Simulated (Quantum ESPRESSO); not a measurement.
# Al2Pt (Fm-3m) in Quantum ESPRESSO: further runs

The runs below take Al2Pt through single point, equation of state, with r2SCAN.

Everything below comes from runs of Quantum ESPRESSO 7.5. Logs are shortened: lines on timing, memory, paths and dates and some standing lists are left out, and cuts for length are marked.

## 1. Starting point

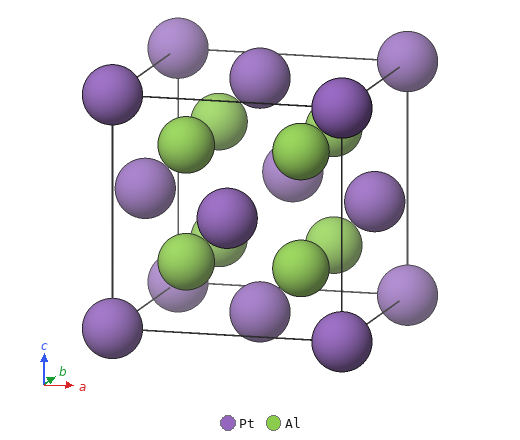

The structure, seen slightly off an axis (platinum purple, aluminium green).

## 2. Single point, r2SCAN, 16.17 Å³/atom

The input, pw.in:

```
&CONTROL
  calculation = 'scf'
  prefix = 'pwscf'
  outdir = './tmp'
  pseudo_dir = './pseudo'
  tprnfor = .true.
  tstress = .true.
  disk_io = 'nowf'
/
&SYSTEM
  ibrav = 0
  nat = 3
  ntyp = 2
  ecutwfc = 75
  nbnd = 28
  input_dft = 'r2scan'
  occupations = 'smearing'
  smearing = 'fd'
  degauss = 0.00367493
  nosym = .true.
  nr1 = 48
  nr2 = 48
  nr3 = 48
/
&ELECTRONS
  conv_thr = 1d-08
  electron_maxstep = 120
  mixing_beta = 0.5
/
ATOMIC_SPECIES
Pt   195.0840 Pt_ONCV_PBE-1.2.upf
Al    26.9815 Al_ONCV_PBE-1.2.upf
CELL_PARAMETERS angstrom
   0.0000000000    2.8946769513    2.8946769513
   2.8946769513    0.0000000000    2.8946769513
   2.8946769513    2.8946769513    0.0000000000
ATOMIC_POSITIONS crystal
Pt     0.0000000000    0.0000000000    0.0000000000
Al     0.7500000000    0.7500000000    0.7500000000
Al     0.2500000000    0.2500000000    0.2500000000
K_POINTS automatic
5 5 5 0 0 0
```

Potentials or basis: SG15 PBE 1.2.

Command:

```
$ OMP_NUM_THREADS=1 mpirun -n 2 pw.x -nk 2 -in pw.in > pw.out
```

pw.out:

```text
This program is part of the open-source Quantum ESPRESSO suite
     for quantum simulation of materials; please cite
         "P. Giannozzi et al., J. Phys.:Condens. Matter 21 395502 (2009);
         "P. Giannozzi et al., J. Phys.:Condens. Matter 29 465901 (2017);
         "P. Giannozzi et al., J. Chem. Phys. 152 154105 (2020);
     in publications or presentations arising from this work. More details at

     IMPORTANT: XC functional enforced from input :
     Exchange-correlation= R2SCAN
                           (   0   0   0   0   0 497 498)
     Any further DFT definition will be discarded
     Please, verify this is what you really want

     K-points division:     npool     =       2
     Subspace diagonalization in iterative solution of the eigenvalue problem:
     a serial algorithm will be used

     G-vector sticks info
     --------------------
     sticks:   dense  smooth     PW     G-vecs:    dense   smooth      PW
     Sum        1237    1237    367                28763    28763    4645

     Using Slab Decomposition

     bravais-lattice index     =            0
     lattice parameter (alat)  =       7.7360  a.u.
     unit-cell volume          =     327.3610 (a.u.)^3
     number of atoms/cell      =            3
     number of atomic types    =            2
     number of electrons       =        40.00
     number of Kohn-Sham states=           28
     kinetic-energy cutoff     =      75.0000  Ry
     charge density cutoff     =     300.0000  Ry
     scf convergence threshold =      1.0E-08
     mixing beta               =       0.5000
     number of iterations used =            8  plain     mixing
     Exchange-correlation= R2SCAN
                           (   0   0   0   0   0 497 498)

     celldm(1)=   7.735956  celldm(2)=   0.000000  celldm(3)=   0.000000
     celldm(4)=   0.000000  celldm(5)=   0.000000  celldm(6)=   0.000000

     crystal axes: (cart. coord. in units of alat)
               a(1) = (   0.000000   0.707107   0.707107 )
               a(2) = (   0.707107   0.000000   0.707107 )
               a(3) = (   0.707107   0.707107   0.000000 )

     reciprocal axes: (cart. coord. in units 2 pi/alat)
               b(1) = ( -0.707107  0.707107  0.707107 )
               b(2) = (  0.707107 -0.707107  0.707107 )
               b(3) = (  0.707107  0.707107 -0.707107 )

     PseudoPot. # 1 for Pt read from file:
     Pt_ONCV_PBE-1.2.upf
     Pseudo is Norm-conserving, Zval = 18.0
     Generated using ONCVPSP code by D. R. Hamann
     Using radial grid of  602 points,  8 beta functions with:
                l(1) =   0
                l(2) =   0
                l(3) =   1
                l(4) =   1
                l(5) =   2
                l(6) =   2
                l(7) =   3
                l(8) =   3

     PseudoPot. # 2 for Al read from file:
     Al_ONCV_PBE-1.2.upf
     Pseudo is Norm-conserving, Zval = 11.0
     Generated using ONCVPSP code by D. R. Hamann
     Using radial grid of  602 points,  4 beta functions with:
                l(1) =   0
                l(2) =   0
                l(3) =   1
                l(4) =   1

     atomic species   valence    mass     pseudopotential
     Pt               18.00   195.08400     Pt( 1.00)
     Al               11.00    26.98150     Al( 1.00)

     No symmetry found

   Cartesian axes

     site n.     atom                  positions (alat units)
         1        Pt     tau(   1) = (   0.0000000   0.0000000   0.0000000  )
         2        Al     tau(   2) = (   1.0606602   1.0606602   1.0606602  )
         3        Al     tau(   3) = (   0.3535534   0.3535534   0.3535534  )

     number of k points=    63  Fermi-Dirac smearing, width (Ry)=  0.0037
                       cart. coord. in units 2pi/alat
        k(    1) = (   0.0000000   0.0000000   0.0000000), wk =   0.0160000
        k(    2) = (   0.1414214   0.1414214  -0.1414214), wk =   0.0320000
        k(    3) = (   0.2828427   0.2828427  -0.2828427), wk =   0.0320000
        k(    4) = (   0.1414214  -0.1414214   0.1414214), wk =   0.0320000
        k(    5) = (   0.2828427  -0.0000000   0.0000000), wk =   0.0320000
        k(    6) = (   0.4242641   0.1414214  -0.1414214), wk =   0.0320000
[... 55 lines left out ...]
        k(   62) = (  -0.7071068   0.1414214   0.4242641), wk =   0.0320000
        k(   63) = (  -0.5656854   0.2828427   0.2828427), wk =   0.0320000

     Dense  grid:    28763 G-vectors     FFT dimensions: (  48,  48,  48)

     WARNING: libxc functional with ID  497 depends
      on external parameters: check the user_guide of
      QE if you need to modify them or to check their
      default values.

     WARNING: libxc functional with ID  498 depends
      on external parameters: check the user_guide of
      QE if you need to modify them or to check their
      default values.

     Initial potential from superposition of free atoms

     starting charge      39.8100, renormalised to      40.0000
     Starting wfcs are random

     Self-consistent Calculation

     iteration #  1     ecut=    75.00 Ry     beta= 0.50
     Davidson diagonalization with overlap
     ethr =  1.00E-02,  avg # of iterations =  8.8

     total energy              =    -519.70583521 Ry
     estimated scf accuracy    <      79.02962774 Ry

     iteration #  2     ecut=    75.00 Ry     beta= 0.50
     Davidson diagonalization with overlap
     ethr =  1.00E-02,  avg # of iterations =  1.0
[... 50 lines left out ...]
     total energy              =    -519.80264123 Ry
     estimated scf accuracy    <       0.00000002 Ry

     iteration # 10     ecut=    75.00 Ry     beta= 0.50
     Davidson diagonalization with overlap
     ethr =  4.19E-11,  avg # of iterations =  1.6

     End of self-consistent calculation

          k = 0.0000 0.0000 0.0000 (  3647 PWs)   bands (ev):

   -92.4323 -92.4298 -87.6351 -51.6341 -51.6341 -51.6341 -51.6249 -51.6249
   -51.6249 -40.6883 -40.6883 -40.6883   3.0789   8.7055   8.7055   8.7055
    10.1871  10.1871  18.3391  18.3391  18.3391  18.5676  20.6406  20.6406
    20.6406  21.5917  21.5917  21.5917

          k = 0.1414 0.1414-0.1414 (  3602 PWs)   bands (ev):

   -92.4321 -92.4300 -87.6351 -51.6334 -51.6332 -51.6332 -51.6258 -51.6258
   -51.6256 -40.6898 -40.6884 -40.6884   3.6816   8.4276   8.8831   8.8831
    10.1552  10.1552  14.4759  17.2642  17.2642  19.0210  20.7749  20.7749
    20.8386  21.8981  21.8981  22.6481

          k = 0.2828 0.2828-0.2828 (  3609 PWs)   bands (ev):

   -92.4314 -92.4306 -87.6352 -51.6311 -51.6310 -51.6310 -51.6281 -51.6281
   -51.6279 -40.6923 -40.6887 -40.6887   5.1864   7.9090   9.0437   9.0437
    10.3863  10.3863  10.8507  15.7051  15.7051  18.9052  20.3038  20.3038
    20.8572  24.2207  24.2207  25.0654

          k = 0.1414-0.1414 0.1414 (  3602 PWs)   bands (ev):

   -92.4321 -92.4300 -87.6351 -51.6334 -51.6332 -51.6332 -51.6258 -51.6258
   -51.6256 -40.6898 -40.6884 -40.6884   3.6816   8.4276   8.8831   8.8831
    10.1552  10.1552  14.4759  17.2642  17.2642  19.0210  20.7749  20.7749
    20.8386  21.8981  21.8981  22.6481

          k = 0.2828-0.0000 0.0000 (  3603 PWs)   bands (ev):

   -92.4320 -92.4300 -87.6351 -51.6346 -51.6346 -51.6301 -51.6287 -51.6245
   -51.6245 -40.6900 -40.6887 -40.6887   3.8934   8.3103   9.0220   9.0220
     9.7869  10.3848  15.5233  15.6693  15.6693  18.4417  19.0593  22.3406
    22.4129  22.4129  23.9961  24.0005

          k = 0.4243 0.1414-0.1414 (  3579 PWs)   bands (ev):

   -92.4315 -92.4304 -87.6352 -51.6341 -51.6341 -51.6320 -51.6269 -51.6251
   -51.6251 -40.6918 -40.6893 -40.6889   5.1930   7.9543   9.0535   9.3087
     9.9754  10.5512  11.6218  14.4985  14.6685  18.4603  20.2255  21.5929
    22.3113  22.9620  25.7097  26.1615

          k =-0.1414-0.4243 0.4243 (  3605 PWs)   bands (ev):

   -92.4311 -92.4309 -87.6352 -51.6345 -51.6318 -51.6315 -51.6277 -51.6274
   -51.6245 -40.6921 -40.6899 -40.6889   6.1345   7.7902   8.8721   9.3888
     9.8522  10.2720  10.9410  13.4082  14.9312  18.4799  20.8680  21.7010
    22.2274  24.2431  24.6194  25.1377
[... 50 lines left out ...]
          k =-0.0000 0.2828 0.0000 (  3603 PWs)   bands (ev):

   -92.4320 -92.4300 -87.6351 -51.6346 -51.6346 -51.6301 -51.6287 -51.6245
   -51.6245 -40.6900 -40.6887 -40.6887   3.8934   8.3103   9.0220   9.0220
     9.7869  10.3848  15.5233  15.6693  15.6693  18.4417  19.0593  22.3404
    22.4129  22.4129  23.9771  24.0005

          k = 0.1414 0.4243-0.1414 (  3579 PWs)   bands (ev):

   -92.4315 -92.4304 -87.6352 -51.6341 -51.6341 -51.6320 -51.6269 -51.6251
   -51.6251 -40.6918 -40.6893 -40.6889   5.1930   7.9543   9.0535   9.3087
     9.9754  10.5512  11.6218  14.4985  14.6685  18.4603  20.2255  21.5929
    22.3113  22.9620  25.7097  26.1615

          k =-0.4243-0.1414 0.4243 (  3605 PWs)   bands (ev):

   -92.4311 -92.4309 -87.6352 -51.6345 -51.6318 -51.6315 -51.6277 -51.6274
   -51.6245 -40.6921 -40.6899 -40.6889   6.1345   7.7902   8.8721   9.3888
     9.8522  10.2720  10.9410  13.4082  14.9312  18.4799  20.8680  21.7010
    22.2274  24.2431  24.6194  25.1377
[... 120 lines left out ...]
          k =-0.1414 0.4243-0.1414 (  3579 PWs)   bands (ev):

   -92.4315 -92.4304 -87.6352 -51.6341 -51.6341 -51.6320 -51.6269 -51.6251
   -51.6251 -40.6918 -40.6893 -40.6889   5.1930   7.9543   9.0535   9.3087
     9.9754  10.5512  11.6218  14.4985  14.6685  18.4603  20.2255  21.5929
    22.3113  22.9620  25.7098  26.1622

          k = 0.0000 0.5657-0.2828 (  3591 PWs)   bands (ev):

   -92.4312 -92.4308 -87.6352 -51.6358 -51.6347 -51.6314 -51.6279 -51.6242
   -51.6234 -40.6918 -40.6905 -40.6892   6.6797   7.8057   8.7291   9.4560
     9.9013  10.2681  11.3330  12.1139  13.9018  19.8117  19.8385  20.9337
    23.0114  24.5561  26.5744  27.0973

          k =-0.5657-0.0000 0.2828 (  3591 PWs)   bands (ev):

   -92.4312 -92.4308 -87.6352 -51.6358 -51.6347 -51.6314 -51.6279 -51.6242
   -51.6234 -40.6918 -40.6905 -40.6892   6.6797   7.8057   8.7291   9.4560
     9.9013  10.2681  11.3330  12.1139  13.9018  19.8117  19.8385  20.9337
    23.0114  24.5561  26.5744  27.0974
[... 176 lines left out ...]
          k =-0.5657 0.2828 0.2828 (  3605 PWs)   bands (ev):

   -92.4311 -92.4309 -87.6352 -51.6345 -51.6318 -51.6315 -51.6277 -51.6274
   -51.6245 -40.6921 -40.6899 -40.6889   6.1345   7.7902   8.8721   9.3888
     9.8522  10.2720  10.9410  13.4082  14.9312  18.4799  20.8680  21.7010
    22.2274  24.2431  24.6194  25.1377

     the Fermi energy is    14.5120 ev

!    total energy              =    -519.80264123 Ry
     estimated scf accuracy    <          3.5E-10 Ry
     smearing contrib. (-TS)   =      -0.00151232 Ry
     internal energy E=F+TS    =    -519.80112891 Ry

     The total energy is F=E-TS. E is the sum of the following terms:
     one-electron contribution =    -274.07490438 Ry
     hartree contribution      =     128.59111672 Ry
     xc contribution           =     -54.95839173 Ry
     ewald contribution        =    -319.35894952 Ry

     convergence has been achieved in  10 iterations

     Forces acting on atoms (cartesian axes, Ry/au):

     atom    1 type  1   force =     0.00000011    0.00000039    0.00000000
     atom    2 type  2   force =    -0.00000020    0.00000002    0.00000040
     atom    3 type  2   force =     0.00000009   -0.00000041   -0.00000041

     Total force =     0.000001     Total SCF correction =     0.000002
     SCF correction compared to forces is large: reduce conv_thr to get better values

     Computing stress (Cartesian axis) and pressure

          total   stress  (Ry/bohr**3)                   (kbar)     P=      104.50
   0.00071037  -0.00000000   0.00000000          104.50       -0.00        0.00
  -0.00000000   0.00071037  -0.00000000           -0.00      104.50       -0.00
   0.00000000  -0.00000000   0.00071037            0.00       -0.00      104.50

=------------------------------------------------------------------------------=
   JOB DONE.
=------------------------------------------------------------------------------=
```

It took 3.9 min on 2 MPI ranks of Arm Neoverse V1, shared host; peak memory 0.28 GiB.

Results:

- Free energy: -7072.2752 eV
- Pressure: 10.4 GPa
- Band gap on the k mesh: none (metal or under the smearing width)

Caveat: the k mesh is coarse (spacing up to 0.38 Å⁻¹), so the values aren't converged; the potentials were made for another functional, which shifts forces and pressure.

## 3. Single point, r2SCAN, 16.51 Å³/atom

pw.in: that of step 2 with these lines changed.

```diff
@@ -33,5 +33,5 @@
 CELL_PARAMETERS angstrom
-   0.0000000000    2.8946769513    2.8946769513
-   2.8946769513    0.0000000000    2.8946769513
-   2.8946769513    2.8946769513    0.0000000000
+   0.0000000000    2.9150626719    2.9150626719
+   2.9150626719    0.0000000000    2.9150626719
+   2.9150626719    2.9150626719    0.0000000000
 ATOMIC_POSITIONS crystal
```

Potentials or basis: SG15 PBE 1.2.

Command:

```
$ OMP_NUM_THREADS=1 mpirun -n 2 pw.x -nk 2 -in pw.in > pw.out
```

It took 3.6 min on 2 MPI ranks of Arm Neoverse V1, shared host; peak memory 0.28 GiB.

Results (log left out):

| Quantity | Value |
| --- | --- |
| Free energy | -7072.3309 eV |
| Pressure | 6.8 GPa |
| Band gap on the k mesh | none (metal or under the smearing width) |

Caveat: the k mesh is coarse (spacing up to 0.37 Å⁻¹), so the values aren't converged; the potentials were made for another functional, which shifts forces and pressure.

## 4. Single point, r2SCAN, 16.86 Å³/atom

pw.in: that of step 3 with these lines changed.

```diff
@@ -33,5 +33,5 @@
 CELL_PARAMETERS angstrom
-   0.0000000000    2.9150626719    2.9150626719
-   2.9150626719    0.0000000000    2.9150626719
-   2.9150626719    2.9150626719    0.0000000000
+   0.0000000000    2.9351671877    2.9351671877
+   2.9351671877    0.0000000000    2.9351671877
+   2.9351671877    2.9351671877    0.0000000000
 ATOMIC_POSITIONS crystal
```

Command:

```
$ OMP_NUM_THREADS=1 mpirun -n 2 pw.x -nk 2 -in pw.in > pw.out
```

It took 3.9 min on 2 MPI ranks of Arm Neoverse V1, shared host; peak memory 0.3 GiB.

Results (log left out):

| Quantity | Value |
| --- | --- |
| Free energy | -7072.3640 eV |
| Pressure | 3.4 GPa |
| Band gap on the k mesh | none (metal or under the smearing width) |

Caveat: the k mesh is coarse (spacing up to 0.37 Å⁻¹), so the values aren't converged; the potentials were made for another functional, which shifts forces and pressure.

## 5. Single point, r2SCAN, 17.20 Å³/atom

pw.in: that of step 4 with these lines changed.

```diff
@@ -33,5 +33,5 @@
 CELL_PARAMETERS angstrom
-   0.0000000000    2.9351671877    2.9351671877
-   2.9351671877    0.0000000000    2.9351671877
-   2.9351671877    2.9351671877    0.0000000000
+   0.0000000000    2.9550000000    2.9550000000
+   2.9550000000    0.0000000000    2.9550000000
+   2.9550000000    2.9550000000    0.0000000000
 ATOMIC_POSITIONS crystal
```

Command:

```
$ OMP_NUM_THREADS=1 mpirun -n 2 pw.x -nk 2 -in pw.in > pw.out
```

Wall time 3.9 min (2 MPI ranks of Arm Neoverse V1, shared host); peak memory 0.3 GiB.

The run converged. Its results:

```yaml
Free_energy: -7072.3769 eV
Pressure: 0.5 GPa
Band_gap_on_the_k_mesh: none (metal or under the smearing width)
```

Caveat: the k mesh is coarse (spacing up to 0.37 Å⁻¹), so the values aren't converged; the potentials were made for another functional, which shifts forces and pressure.

## 6. Single point, r2SCAN, 17.55 Å³/atom

pw.in: that of step 5 with these lines changed.

```diff
@@ -33,5 +33,5 @@
 CELL_PARAMETERS angstrom
-   0.0000000000    2.9550000000    2.9550000000
-   2.9550000000    0.0000000000    2.9550000000
-   2.9550000000    2.9550000000    0.0000000000
+   0.0000000000    2.9745701068    2.9745701068
+   2.9745701068    0.0000000000    2.9745701068
+   2.9745701068    2.9745701068    0.0000000000
 ATOMIC_POSITIONS crystal
```

Potentials or basis: SG15 PBE 1.2.

Command:

```
$ OMP_NUM_THREADS=1 mpirun -n 2 pw.x -nk 2 -in pw.in > pw.out
```

Run time: 3.9 min. Hardware: 2 MPI ranks of Arm Neoverse V1, shared host; peak memory 0.3 GiB.

Results (log left out):

- Free energy: -7072.3718 eV
- Pressure: -2.2 GPa
- Band gap on the k mesh: none (metal or under the smearing width)

Caveat: the k mesh is coarse (spacing up to 0.37 Å⁻¹), so the values aren't converged; the potentials were made for another functional, which shifts forces and pressure.

## 7. Single point, r2SCAN, 17.89 Å³/atom

pw.in: that of step 6 with these lines changed.

```diff
@@ -33,5 +33,5 @@
 CELL_PARAMETERS angstrom
-   0.0000000000    2.9745701068    2.9745701068
-   2.9745701068    0.0000000000    2.9745701068
-   2.9745701068    2.9745701068    0.0000000000
+   0.0000000000    2.9938860383    2.9938860383
+   2.9938860383    0.0000000000    2.9938860383
+   2.9938860383    2.9938860383    0.0000000000
 ATOMIC_POSITIONS crystal
```

Command:

```
$ OMP_NUM_THREADS=1 mpirun -n 2 pw.x -nk 2 -in pw.in > pw.out
```

Run time: 4 min. Hardware: 2 MPI ranks of Arm Neoverse V1, shared host; peak memory 0.3 GiB.

It converged, with:

```
Free energy            : -7072.3504 eV
Pressure               : -4.6 GPa
Band gap on the k mesh : none (metal or under the smearing width)
```

Caveat: the k mesh is coarse (spacing up to 0.36 Å⁻¹), so the values aren't converged; the potentials were made for another functional, which shifts forces and pressure.

## 8. Single point, r2SCAN, 18.23 Å³/atom

pw.in: that of step 7 with these lines changed.

```diff
@@ -33,5 +33,5 @@
 CELL_PARAMETERS angstrom
-   0.0000000000    2.9938860383    2.9938860383
-   2.9938860383    0.0000000000    2.9938860383
-   2.9938860383    2.9938860383    0.0000000000
+   0.0000000000    3.0129558903    3.0129558903
+   3.0129558903    0.0000000000    3.0129558903
+   3.0129558903    3.0129558903    0.0000000000
 ATOMIC_POSITIONS crystal
```

Command:

```
$ OMP_NUM_THREADS=1 mpirun -n 2 pw.x -nk 2 -in pw.in > pw.out
```

Run time: 3.7 min. Hardware: 2 MPI ranks of Arm Neoverse V1, shared host; peak memory 0.3 GiB.

Results (log left out):

```yaml
Free_energy: -7072.3146 eV
Pressure: -6.7 GPa
Band_gap_on_the_k_mesh: none (metal or under the smearing width)
```

Caveat: the k mesh is coarse (spacing up to 0.36 Å⁻¹), so the values aren't converged; the potentials were made for another functional, which shifts forces and pressure.

## 9. Equation of state, r2SCAN

Potentials or basis: SG15 PBE 1.2.

No new run: the results of the series are fitted here.

Results:

```yaml
Equilibrium_volume: 17.27 Å³/atom
Bulk_modulus: 138 GPa
Pressure_derivative_of_the_bulk_modulus: 4.6
```

Energy against volume, from the lowest point:
```tsv
volume (Å³/atom)	energy (meV/atom)
16.170	33.91
16.514	15.35
16.858	4.30
17.202	0.00
17.546	1.72
17.890	8.84
18.234	20.77
```

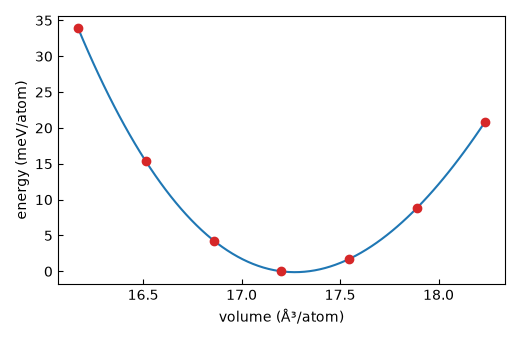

The points and the Birch-Murnaghan fit.

Caveat: the k mesh is coarse (spacing up to 0.37 Å⁻¹), so the values aren't converged; the potentials were made for another functional, which shifts forces and pressure. Zero-point motion and thermal expansion aren't in these numbers.
